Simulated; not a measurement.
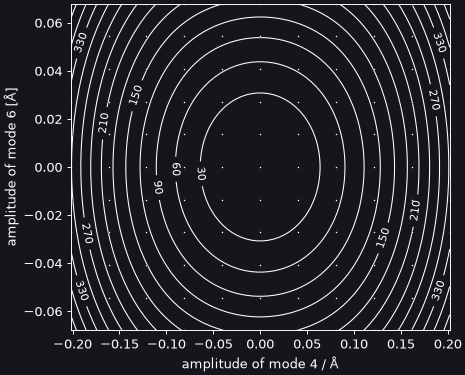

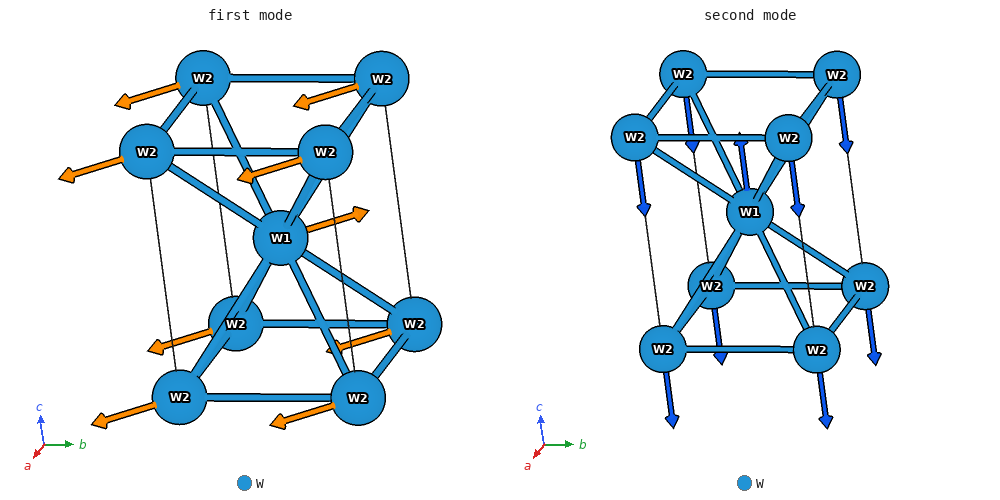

Energy landscape of W (Fm-3m, No. 225; 2 atoms in the cell). 
- The energy is mapped over two normal modes frozen in (zone-centre modes of the 2-atom cell of this scan, which folds in the wave vector (0, 1/2, 1/2) of the primitive cell).
- The first coordinate is: amplitude of mode 4 (104 cm⁻¹), largest displacement; the second: amplitude of mode 6 (218 cm⁻¹), largest displacement.
- Nothing is relaxed (the cell and all other modes fixed).
- The grid has 11 × 11 points; 36 points were computed and 85 follow by symmetry.
- Points are written as (first, second).
- Energies: meV per cell, counted from the lowest grid point.
- Theory: DFT PBEsol, scalar-relativistic, plane waves, PAW. Settings: cutoff 420 eV, k-mesh 16×16×12 in the order of the run's cell vectors, gaussian smearing 0.15 eV, no spin polarisation.

In the figure: contour lines labelled in meV, dots at the grid points. Between grid points the surface is interpolated. The second picture is the structure at the lowest point

What does the map say about the system?

Answer. The lowest grid point is at (0.000 Å, 0.000 Å). No other kind of well shows on this grid. The highest grid point, (−0.202 Å, −0.068 Å), lies 409 meV above the lowest.

Time for the 36 points that were run: 11 min on 2 threads of Arm Neoverse N1, on a shared host.

PAW datasets: the set soft_1.
